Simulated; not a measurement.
Single-point calculation, with input and output: Ga2O3

Ga2O3 (10 atoms in the cell), computed with DFT r2SCAN, scalar-relativistic, plane waves, PAW, no spin polarisation.

The structure derives from an entry of the Crystallography Open Database. It belongs to a series of runs on one base structure; here: all Ga atoms moved +0.175 Å, as atom 1 along Cartesian [1 1 1]. Figures and captions count atoms from 1; the log counts them from 0 in places.

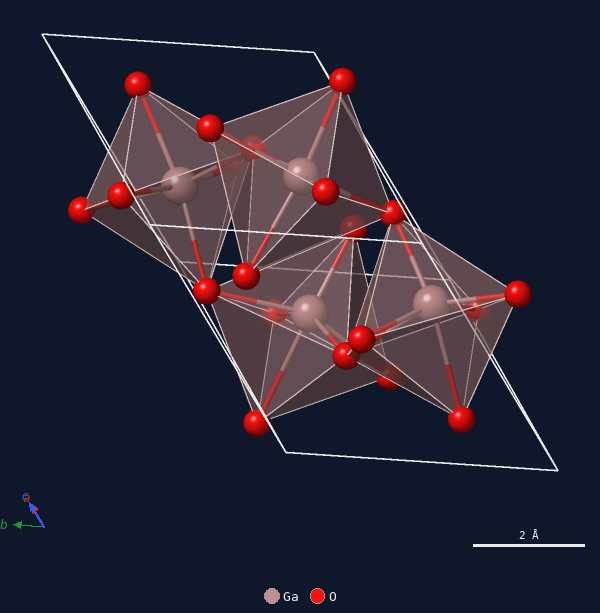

*The input geometry (polyhedral view of the reduced cell, seen at an oblique angle; polyhedra are completed across the faces of the cell). An atom can appear more than once, as a periodic image.*

### Results in brief

```tsv
quantity	value
outcome	converged
space group (tolerance 0.01 Å)	P1 (1)
electrons treated	88
free energy	−18577.0671 eV
Fermi energy	10.596 eV
gap on the k-point mesh	3.49 eV
pressure	4.12 GPa
largest force (length of the vector)	2.456 eV/Å
hardware	2 threads of Oxide Virtual Turin-like (Zen 5), 32 GiB of memory available, shared host
wall time	61 s (CPU time 2 min)
peak memory	0.95 GiB
```

### Input
```yaml
crystal:
  lattice:
    - [2.4923023535, 1.4389314347, 4.4806666158]
    - [-2.4923023535, 1.4389314347, 4.4806666158]
    - [0.0, -2.8778628693, 4.4806666158]
  atoms:
    - { symbol: Ga, position: [0.3948911824, 0.3543518405, 0.3395134116] }
    - { symbol: Ga, position: [0.1840864858, 0.1435471439, 0.128708715] }
    - { symbol: Ga, position: [0.6840864858, 0.6435471439, 0.628708715] }
    - { symbol: Ga, position: [0.8948911824, 0.8543518405, 0.8395134116] }
    - { symbol: O, position: [0.5536262452, 0.9463737548, 0.25] }
    - { symbol: O, position: [0.25, 0.5536262452, 0.9463737548] }
    - { symbol: O, position: [0.9463737548, 0.25, 0.5536262452] }
    - { symbol: O, position: [0.4463737548, 0.0536262452, 0.75] }
    - { symbol: O, position: [0.75, 0.4463737548, 0.0536262452] }
    - { symbol: O, position: [0.0536262452, 0.75, 0.4463737548] }
basis:
  ecutwfc: 500
kpoints:
  mp_grid: { grid: [6, 6, 6] }
hamiltonian:
  xc: r2scan
scf:
  occupations: { method: gaussian, width: 0.05 }
output:
  forces: true
  stress: true
  eigenvalues: true
  write_density: true
  write_potential: true
  elf: true
  volumetric_format: npy
```

Run as:
```bash
dft run input.yaml --threads 2 --pin off --max-ram 5120MiB --backend cpu --events-out ev --progress --plain --runs-dir out
```

### What the program printed
```
Engine: dft, x86_64-unknown-linux-gnu
Pseudopotentials: kind: paw
Pseudopotential: Ga, paw, valence charge 13, recommended cutoff 500 eV (meta_gga), Ga.paw
Pseudopotential: O, paw, valence charge 6, recommended cutoff 500 eV (meta_gga), O.paw
Functional definition: r2SCAN
  parameter k0 = 0.174
  parameter k1 = 0.065
  parameter a1 = 4.9479
  exchange = r2scan_x(k0 = k0, k1 = k1, a1 = a1)
  correlation = r2scan_c
Crystal: 10 atoms, lattice volume = 96.413 Å³
Basis set: ecut = 500 eV, 2429 PW (Γ), exchange–correlation on 160×160×160 points (64 copies of the dense FFT grid, shifted against one another)
Bands: 54, of which v1, the nominal top of the filled ones, is band 44 counted from 1 (43 counted from 0)
Symmetry: 1 space group operations
Space group: P1 (ITA 1), of the structure as read, at distance tolerance 4.6e-5 Å
k-points: 112 of 216 (time reversal used)
Non-local potential: Ga, projectors of the file, l = 0: 2, l = 1: 2, l = 2: 3, l = 3: 1
Non-local potential: O, projectors of the file, l = 0: 2, l = 1: 2, l = 2: 1
PAW form: soft (Blöchl's): semilocal exchange-correlation on the pseudo side does not see the compensation charge
PAW frozen core: Ga, regenerated for the run's functional (the file was generated under x = pbe(κ = 0.804, μ = 0.2195149727645171), c = pbe(β = 0.06672455060314922))
PAW frozen core: O, regenerated for the run's functional (the file was generated under x = pbe(κ = 0.804, μ = 0.2195149727645171), c = pbe(β = 0.06672455060314922))
PAW one-centre angular grid: Ga, 590 points (default); XC on 160 Gauss nodes
PAW one-centre angular grid: O, 302 points (default); XC on 160 Gauss nodes
Initial density: superposition of atomic densities (neutral atoms: chi_scale 0, normalization atom), corrected by the library's trained network
Initial wavefunctions: pseudopotential atomic-orbital guess
Functional: x = r2scan, c = r2scan; τ floored in thin density (d = 2e-4 eV/Å³)
SCF iter   1: F=—  HF=-18576.867714 eV  |F-HF|=—  |Δ(HF+E_count)|=         —  Δρ=1.47e-2  dr2=9.46e-2  dr2_τ=4.11e-1  ethr=1.77e-3  ⟨swp⟩=6.0  Hψ=22490  notcnv=0  defer=71
preconditioner: auto → Resta (q_TF=auto, 2.687 Å⁻¹)  ε∞=4.3  [insulator: Δε(μ)=3.477 eV  Ē_g=19.400 eV  σ=0.050 eV  W_gap=1.00  n_scr=26 (ndim 8)  ℏωp=35.5 eV  f_vac=0.015  D(μ)=0.00/eV (n_scr^D=0)  ε∞_Penn≈4.3]
SCF iter   2: F=—  HF=-18577.068015 eV  |F-HF|=—  |Δ(HF+E_count)|=   2.00e-1  Δρ=7.47e-3  dr2=3.04e-2  dr2_τ=1.08e-3  ethr=1.08e-4  ⟨swp⟩=2.3  Hψ=12625  notcnv=0  defer=518
SCF iter   3: F=—  HF=-18577.067639 eV  |F-HF|=—  |Δ(HF+E_count)|=   3.76e-4  Δρ=3.79e-3  dr2=4.52e-3  dr2_τ=6.43e-4  ethr=3.46e-5  ⟨swp⟩=3.0  Hψ=10964  notcnv=0  defer=518
SCF iter   4: F=—  HF=-18577.067050 eV  |F-HF|=—  |Δ(HF+E_count)|=   5.90e-4  Δρ=6.17e-4  dr2=1.93e-4  dr2_τ=6.05e-5  ethr=5.14e-6  ⟨swp⟩=3.0  Hψ=12640  notcnv=0  defer=518
SCF iter   5: F=—  HF=-18577.067117 eV  |F-HF|=—  |Δ(HF+E_count)|=   6.74e-5  Δρ=1.47e-4  dr2=9.92e-6  dr2_τ=1.49e-6  ethr=2.19e-7  ⟨swp⟩=2.0  Hψ=10458  notcnv=0  defer=518
SCF iter   6: F=—  HF=-18577.067133 eV  |F-HF|=—  |Δ(HF+E_count)|=   1.60e-5  Δρ=2.10e-5  dr2=3.38e-7  dr2_τ=2.67e-8  ethr=1.13e-8  ⟨swp⟩=2.0  Hψ=10458  notcnv=0  defer=518
SCF iter   7: F=—  HF=-18577.067133 eV  |F-HF|=—  |Δ(HF+E_count)|=   3.40e-8  Δρ=1.16e-5  dr2=9.88e-8  dr2_τ=7.96e-9  ethr=1.14e-10  ⟨swp⟩=14.5  Hψ=53392  notcnv=0
SCF iter   8: F=-18577.067133 eV  HF=-18577.067133 eV  |F-HF|=1.37e-8  |Δ(HF+E_count)|=   3.43e-8  Δρ=4.72e-6  dr2=2.01e-8  dr2_τ=6.31e-10  ethr=1.12e-10  ⟨swp⟩=7.2  Hψ=35802  notcnv=0
SCF 1 converged in 8 iterations: F = -18577.067133 eV  dr2 = 2.01e-8
  greatest PAW one-centre occupation: 0.997 electrons in one spin orbital (limit 2), on the Ga atom at site 1 (counted from 0), in its partial waves of l = 2
```

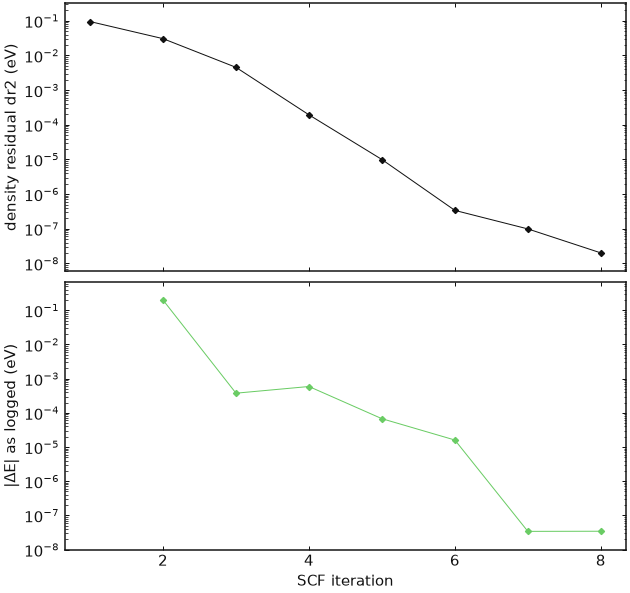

*Convergence of the self-consistent field: density residual dr2 and size of the energy change against the SCF iteration.*

The residual falls at every step.

```
SCF converged after 8 iterations
Free energy (F): -18577.067133 eV
Harris-Foulkes:  -18577.067133 eV  (|F-HF|=1.37e-8)
Internal energy: -18577.067133 eV  (E = F + TS)
E sigma→0 (E₀):  -18577.067133 eV
Fermi energy:    10.595620 eV
--- Per-component energies (eV) ---
  E_band       = -49.595931
  E_kinetic    = 1530.422580
  E_local      = -8562.323586  (includes V_loc(G=0)·N_el)
  E_nonlocal   = 2032.619750
  E_hartree    = 3881.161407
  E_xc         = -685.491566
  E_vxc        = -864.750558  (∫ρ·V_xc dr)
  E_paw        = -9021.079454  (= ΣΔE_a)
  E_vpaw       = -1999.126747  (= ΣTr[D̂ρ^β])
  E_aug_tail   = 0.005964  (compensation charges beyond the density's cutoff)
  E_vtau       = 51.230342  (kinetic-family band-sum trace: ∫τ·v_τ [+ j·A + Jᵃ·Aᵃ] dr)
  E_ewald      = -7749.578303
  E_core_change = -2.803925  (= ΣΔE_core)
  E_smearing   = -0.000000  (= −TS)
  E_closure    = 0.000000  (closes the sum)
  Σ components = -18577.067133   (vs F -18577.067133, Δ=0.00e0)
--- Forces (eV/Å), atoms counted from 1 ---
  atom   1  Ga    -1.16318927    -1.98186066    -0.85949472
  atom   2  Ga    -1.18371846    -1.00940727    -0.59679125
  atom   3  Ga    -0.95074234    -1.02163675    -0.71566116
  atom   4  Ga    -1.39351752    -0.80417314    -0.74131201
  atom   5  O      0.78108531     0.39785533     0.39692975
  atom   6  O      1.37632679     0.43767604     0.92491646
  atom   7  O      0.18806630     0.59704129     0.10424656
  atom   8  O      0.44864414     0.69729733    -0.25815565
  atom   9  O      1.27424206     1.77690157     1.11871873
  atom  10  O      0.62285740     0.91036207     0.62664274
  max |Σ_I F_I| component: 5.58e-5 eV/Å
--- Stress (GPa, compression-positive) ---
        3.793108       0.911904       2.071889
        0.911906       4.907046       2.530632
        2.071890       2.530633       3.655463
  P = ⅓ Tr σ = 4.1185 GPa (41.185 kbar)
--- Band table (eV; the first three rows and the last of 112) ---
  k-point 0: bands = ["-11.1734", "-9.3319", "-9.3201", "-9.2470", "-9.1828", "-9.0589", "-4.2644", "-4.2117", "-4.1699", "-4.1595", "-4.0689", "-4.0172", "-4.0097", "-3.9907", "-3.9448", "-3.9316", "-3.8997", "-3.8924", "-3.8155", "-3.8030", "-3.7933", "-3.7874", "-3.6097", "-3.5864", "-2.9962", "-2.9765", "1.6048", "2.2871", "3.4138", "3.5559", "4.3922", "5.0147", "5.1274", "5.2322", "5.4548", "7.7248", "7.7608", "8.0585", "8.2266", "8.4284", "8.4376", "8.5737", "8.6114", "8.6906", "12.3406", "16.2734", "16.4685", "18.4959", "19.7979", "19.9323", "20.1543", "20.5280", "20.9417", "21.1333"]
  k-point 1: bands = ["-11.0521", "-9.4261", "-9.3252", "-9.2652", "-9.2097", "-9.0819", "-4.2607", "-4.1909", "-4.1584", "-4.1538", "-4.0770", "-4.0302", "-4.0030", "-3.9782", "-3.9666", "-3.9394", "-3.9037", "-3.8835", "-3.8184", "-3.8056", "-3.7920", "-3.7505", "-3.6287", "-3.5775", "-3.1000", "-3.0237", "1.7567", "2.2235", "3.1552", "3.9797", "4.1571", "4.9640", "5.4899", "5.8291", "6.0733", "7.0598", "7.5960", "7.7453", "8.0244", "8.1466", "8.2792", "8.3851", "8.6568", "8.7786", "13.1512", "16.1789", "16.7996", "18.1338", "19.0435", "19.5139", "20.5455", "20.7743", "21.4780", "21.6028"]
  k-point 2: bands = ["-10.7141", "-9.7567", "-9.3396", "-9.2789", "-9.2471", "-9.1184", "-4.2248", "-4.1690", "-4.1392", "-4.1302", "-4.0919", "-4.0462", "-4.0171", "-3.9893", "-3.9841", "-3.9533", "-3.8914", "-3.8716", "-3.8410", "-3.8017", "-3.7967", "-3.7124", "-3.6007", "-3.5445", "-3.2991", "-3.1530", "2.0039", "2.5050", "2.7365", "4.0585", "4.7264", "5.4329", "5.6376", "6.2382", "6.6387", "6.7772", "7.1108", "7.1339", "7.7476", "7.8835", "8.0124", "8.1756", "8.6094", "8.7773", "14.6507", "16.0652", "16.7257", "17.3389", "18.9556", "19.1499", "20.4009", "21.1590", "21.4359", "21.8330"]
  k-point 111: bands = ["-10.3326", "-10.3214", "-9.3035", "-9.2772", "-9.1547", "-9.1471", "-4.2029", "-4.1986", "-4.1557", "-4.1505", "-4.1145", "-4.1117", "-3.9996", "-3.9961", "-3.9852", "-3.9796", "-3.8379", "-3.8323", "-3.8221", "-3.8178", "-3.7496", "-3.7476", "-3.3947", "-3.3863", "-3.3687", "-3.3641", "2.6268", "2.6300", "4.2962", "4.3094", "4.8156", "4.8798", "4.9342", "4.9798", "6.2731", "6.2789", "7.2329", "7.2427", "7.3208", "7.3352", "8.4174", "8.4196", "8.5940", "8.5963", "15.4083", "15.4099", "17.4714", "17.4721", "19.0532", "19.0643", "21.0699", "21.0923", "21.6552", "21.6706"]
```

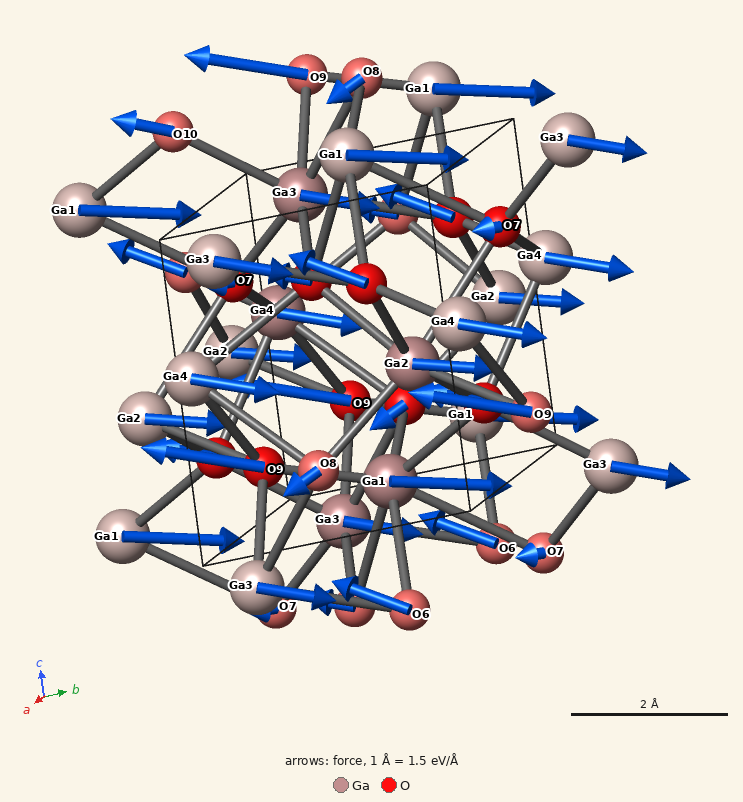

*Forces on the atoms as blue arrows (ball-and-stick view of the reduced cell, seen slightly off an axis; neighbours outside the cell are drawn fainter; atoms are numbered from 1 in the order of the input).*

The largest act on O9 (2.46 eV/Å); Ga1 (2.45 eV/Å); Ga4 (1.77 eV/Å); O6 (1.72 eV/Å), among others. The geometry is not a stationary point of this energy.

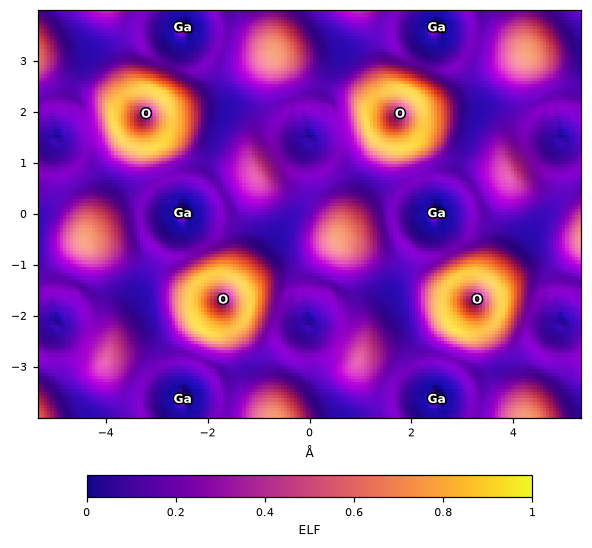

*ELF on the (101̄) plane of the conventional cell.*

Atoms in the plane: Ga and O. Ga–O (1.85 Å): the ELF is about 0.40 at the midpoint. Ga–O (1.88 Å): the ELF is about 0.35 at the midpoint. The fields are those of the smooth PAW valence density.

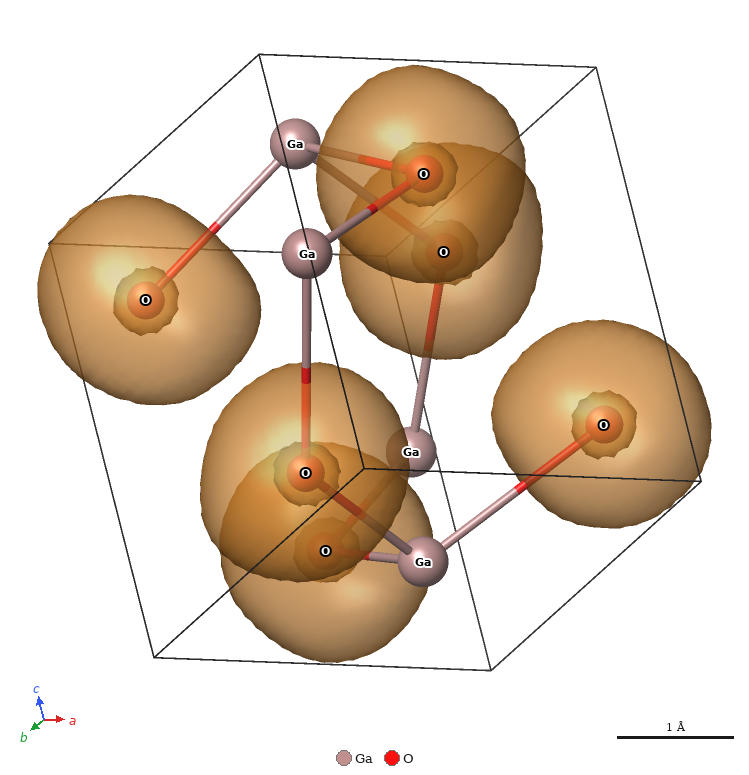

*Isosurface of the electron localisation function at 0.6 (orange), seen at an oblique angle. Only the valence region is drawn (cores and ρ < 0.01 e/Å³ removed). Sticks mark near contacts. The outline is the cell set on symmetry axes.*

Profiles from the grid: Ga–O (1.76 Å): the ELF is about 0.40 at the midpoint. Ga–O (1.80 Å): the ELF is about 0.40 at the midpoint.
